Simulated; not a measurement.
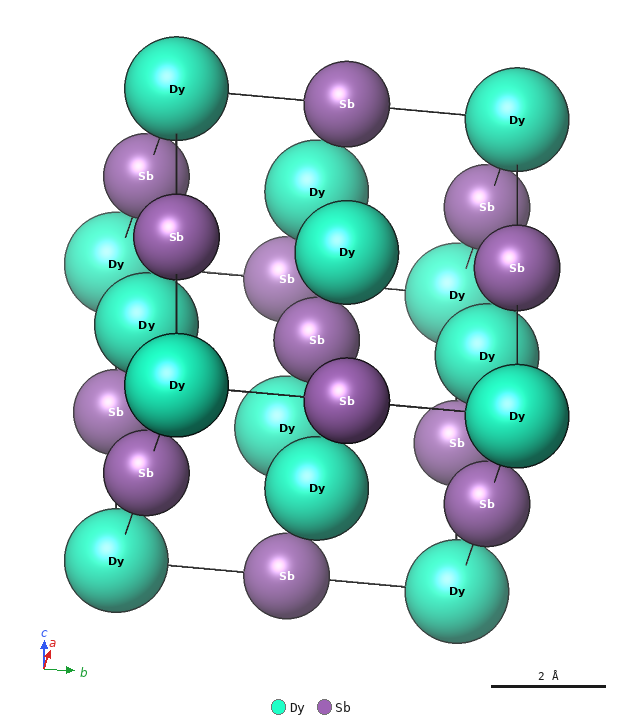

Shown here is a spheres-only view of the crystal, taken from a general direction. Lines trace the edges of the conventional unit cell.

Cell parameters: a = 6.10 Å, b = 6.10 Å, c = 6.10 Å, α = 90.00°, β = 90.00°, γ = 90.00°.

Formula?

DySb. The cell holds 4 Dy, 4 Sb, counting shared atoms by their share.

Name the space group.

Fm-3m (No. 225), with Dy on 4a and Sb on 4b.

Which textbook structure type do you recognise?

Rock salt (NaCl type).

The structure comes from a structure as deposited in the Crystallography Open Database. The cell was then strained or its atoms displaced on purpose. A calculation with the program used it as input.

At this level of theory the cell isn't at rest (compressed, at 5 GPa), so its distances can differ from those at equilibrium, the more so the softer the solid.

The run behind this (2 atoms in its input) took 85 s on one thread of Arm Neoverse V2. The host was shared, so the time is rough. The program was a development build.
